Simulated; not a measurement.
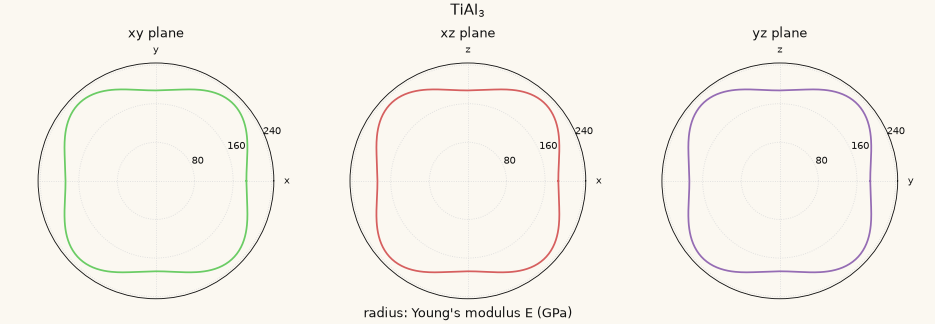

The figure shows the Young's modulus as a function of direction in the xy, xz and yz planes for TiAl₃, space group Pm-3m (No. 221).

The given structure:
```yaml
crystal:
  lattice:
    - [3.86195, 0.00000, 0.00000]
    - [0.00000, 3.86195, 0.00000]
    - [0.00000, 0.00000, 3.86195]
  atoms:
    - { symbol: Ti, position: [0.00000, 0.00000, 0.00000] }
    - { symbol: Al, position: [0.50000, 0.50000, 0.00000] }
    - { symbol: Al, position: [0.50000, 0.00000, 0.50000] }
    - { symbol: Al, position: [0.00000, 0.50000, 0.50000] }
```

Computed with an electronic-structure code: elastic stress-strain coefficients at zero temperature from small strains of the given cell, Voigt order xx yy zz yz xz xy, Cartesian axes of the cell vectors; plane waves with PAW datasets, Γ-centred k mesh. Level: LDA, no spin polarisation.

- wave cutoff: 420 eV
- k mesh: 12×12×12
- occupations: Fermi–Dirac
- smearing width: 0.15 eV
- ions: relaxed
- strain amplitude: 0.005

This calculation gives: bulk modulus 136.4 GPa, shear modulus 89.1 GPa, least Young's modulus over all directions 187.5 GPa and largest 243.0 GPa.

Now the cell is compressed by 9.7 % in volume, to 13.00 Å³/atom. What happens?

The bulk modulus rises from 136.4 to 198.4 GPa (+45 %), the shear modulus rises from 89.1 to 121.4 GPa (+36 %), the least Young's modulus over all directions rises from 187.5 to 244.9 GPa (+31 %) and the largest rises from 243.0 to 346.7 GPa (+43 %). The shift of the bulk modulus amounts to a pressure derivative K′ = −d ln K/d ln V of 3.66.

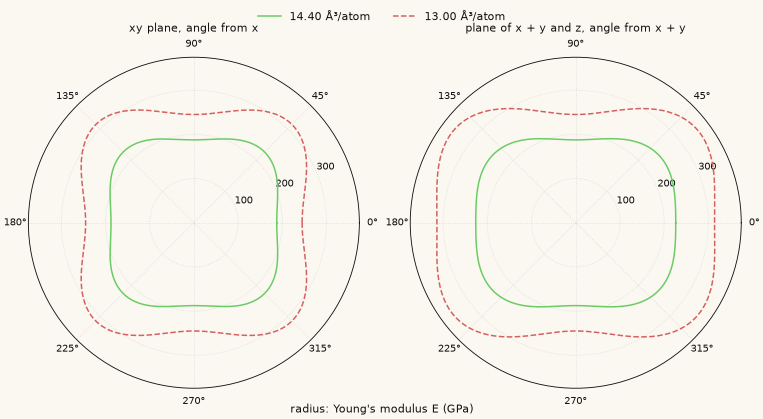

The two results together.

For both, limits of the calculation: metal sensitive to the k mesh.

Time and hardware: of two timed runs behind this (LDA elastic-constant; inputs of 4 atoms), the shorter took 1.8 min of wall time and the longer 2.2 min, on one thread of Intel Xeon at 2.5 GHz (Skylake/Cascade Lake). Launch command: `dft run input.yaml --threads 1 --pin off --max-ram 3072MiB --backend cpu --events-out ev --progress --plain --runs-dir out`. The hosts were shared, so the times are rough. The program was a development build.
